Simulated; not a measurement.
ZrS

Input

```
crystal:
  lattice:
    - [0.0, 2.625, 2.625]
    - [2.625, 0.0, 2.625]
    - [2.625, 2.625, 0.0]
  atoms:
    - { symbol: Zr, position: [0.0, 0.0, 0.0] }
    - { symbol: S, position: [0.5, 0.5, 0.5] }
basis:
  ecutwfc: 420
kpoints:
  mp_grid: { grid: [14, 14, 14] }
hamiltonian:
  xc: pbe
scf:
  occupations: { method: gaussian, width: 0.1 }
output:
  forces: true
  stress: true
  eigenvalues: true
  populations: true
  write_density: true
  write_potential: true
  elf: true
  volumetric_format: npy
```

Command:

```sh
dft run input.yaml --threads 1 --pin off --max-ram 2560MiB --backend cpu --events-out ev --progress --plain --runs-dir out
```

Below, planes, directions and counts refer to the conventional cell (a = 5.25 Å, b = 5.25 Å, c = 5.25 Å, α = 90.00°, β = 90.00°, γ = 90.00°).

Space group Fm-3m.

Computed with an electronic-structure code, DFT PBE, scalar-relativistic, plane waves, PAW.

What can the converged valence pseudo-density and electron localisation function tell about the bonding?

Zr–S (2.62 Å): ρ at the midpoint is about 0.34 e/Å³; the ELF peaks at about 0.85 in the valence shell of S, 0.8 Å from its nucleus, and is about 0.25 at the midpoint: no shared electron pair shows on this line.

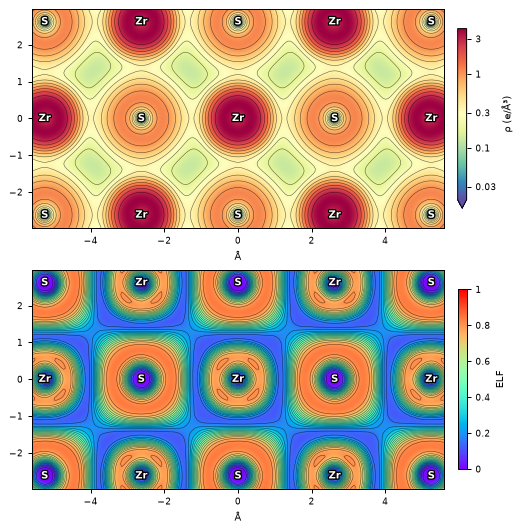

Computed valence pseudo-density and electron localisation function on the (010) plane of the conventional cell, in this order. 

In a PAW calculation such maps are meaningful between the atoms, not at the nuclei.

A run of the PBE single point behind this (2 atoms in its input) took 4.4 s (wall time) on one thread of Arm Neoverse V2, with a peak memory of 0.34 GiB. The host was shared with other jobs. The program was a development build.
